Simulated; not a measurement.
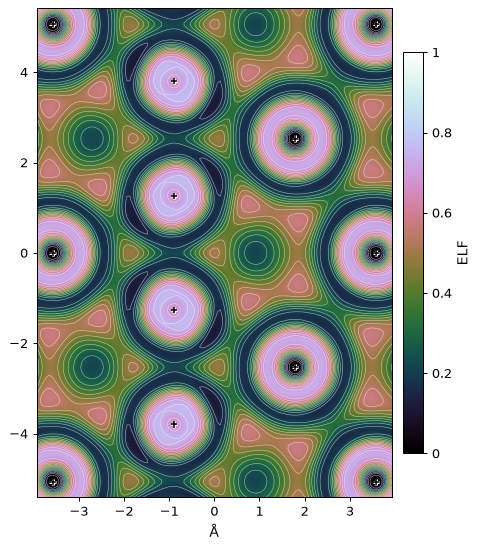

The electron localisation function on a plane through atoms (crosses mark nuclei in the plane).

The calculation used DFT PBE, scalar-relativistic, plane waves, PAW.

Candidates:
A. MnCO3, a = 4.78 Å, b = 4.78 Å, c = 15.51 Å, α = 90.00°, β = 90.00°, γ = 120.00°. Space group R3c; a cell that goes back to a database of computed crystals (as listed there, or changed since), not necessarily the ambient phase; computed pressure about 3 GPa in this cell; spin-polarised.
B. TaV2, a = 7.16 Å, b = 7.16 Å, c = 7.16 Å, α = 90.00°, β = 90.00°, γ = 90.00°. Space group Fd-3m; computed pressure about −2 GPa in this cell; the program warned that a starting moment wasn't kept; spin-polarised, but the moments vanished.
C. CdTe, a = 6.62 Å, b = 6.62 Å, c = 6.62 Å, α = 90.00°, β = 90.00°, γ = 90.00°. Space group F-43m.

Question: Which candidate gave the map?

Answer: Candidate B: TaV2 on the (101) plane of the conventional cell, which holds Ta and V. V–V (2.53 Å): the ELF is about 0.20 at the midpoint (no localised pair shows between them). Ta–V (2.97 Å): the ELF is about 0.30 at the midpoint.

Wall-clock times: PBE single point (2 runs, 6 to 10 atoms), 12 to 18 s each on 1 to 2 threads; PBE cell relaxation (2 atoms), 44 s on one thread. They ran on various AMD EPYC and Arm Neoverse processors. Each time covers all that its run computed. The hosts were shared, so the times are rough. The program was a development build.
